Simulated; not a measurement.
System: LaBiS$_{2}$O.

Input file:

```
crystal:
  lattice:
    - [4.06897062, 0.0, 0.0]
    - [0.0, 4.06897062, 0.0]
    - [0.0, 0.0, 14.22035297]
  atoms:
    - { symbol: Bi, position: [0.0, 0.5, 0.867775] }
    - { symbol: Bi, position: [0.5, 0.0, 0.132225] }
    - { symbol: La, position: [0.5, 0.0, 0.587742] }
    - { symbol: La, position: [0.0, 0.5, 0.412258] }
    - { symbol: O, position: [0.0, 0.0, 0.5] }
    - { symbol: O, position: [0.5, 0.5, 0.5] }
    - { symbol: S, position: [0.5, 0.0, 0.89002] }
    - { symbol: S, position: [0.0, 0.5, 0.10998] }
    - { symbol: S, position: [0.0, 0.5, 0.690201] }
    - { symbol: S, position: [0.5, 0.0, 0.309799] }
basis:
  ecutwfc: 420
kpoints:
  mp_grid: { grid: [6, 6, 2] }
hamiltonian:
  xc: pbesol
scf:
  occupations: { method: gaussian, width: 0.02 }
output:
  forces: true
  stress: true
  eigenvalues: true
  write_density: true
  write_potential: true
  elf: true
  volumetric_format: npy
relax:
  adjacent_minimum: "off"
  f_tol: 0.005
  max_steps: 80
  cell: { stress_tol: 0.05 }
```

Run with:

```sh
dft run input.yaml --threads 8 --pin off --max-ram 14336MiB --backend cpu --events-out ev --progress --plain --runs-dir out
```

Below, planes, directions and counts refer to the conventional cell (a = 4.00 Å, b = 4.00 Å, c = 13.92 Å, α = 90.00°, β = 90.00°, γ = 90.00°).

The fields are those of the relaxed geometry.

Space group P4/nmm; a cell that goes back to a database of computed crystals (as listed there, or changed since), not necessarily the ambient phase.

Theory: DFT PBEsol, scalar-relativistic, plane waves, PAW.

Predict the valence pseudo-density and electron localisation function between the atoms.

La–O (2.36 Å): ρ is about 0.52 e/Å³ halfway; the ELF is about 0.30 at the midpoint: a closed-shell, largely ionic contact.
Bi–S (2.50 Å): the density is about 0.56 e/Å³ at the midpoint; the ELF peaks at about 0.80 in the valence shell of S, 0.8 Å from its nucleus, and is about 0.45 at the midpoint.

Does the calculation give a band gap?

It is gapped, with a Kohn–Sham gap of 0.83 eV at the computed k-points (the band edges may lie off the mesh, which would make the gap smaller).

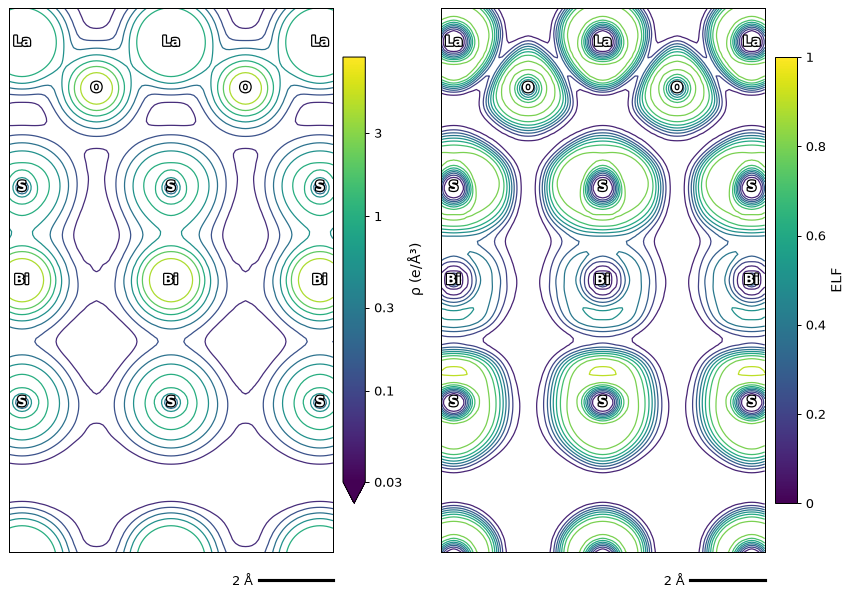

Computed valence pseudo-density and electron localisation function on the (010) plane of the conventional cell, in this order. 

Core electrons are frozen (PAW), and the valence fields are smoothed inside the atomic spheres.

The PBEsol cell relaxation behind this (10 atoms in its input) took 42 s (wall time) on 8 threads of Arm Neoverse V1, with a peak memory of 1.1 GiB. The host was shared, so the time is rough. The program was a development build.
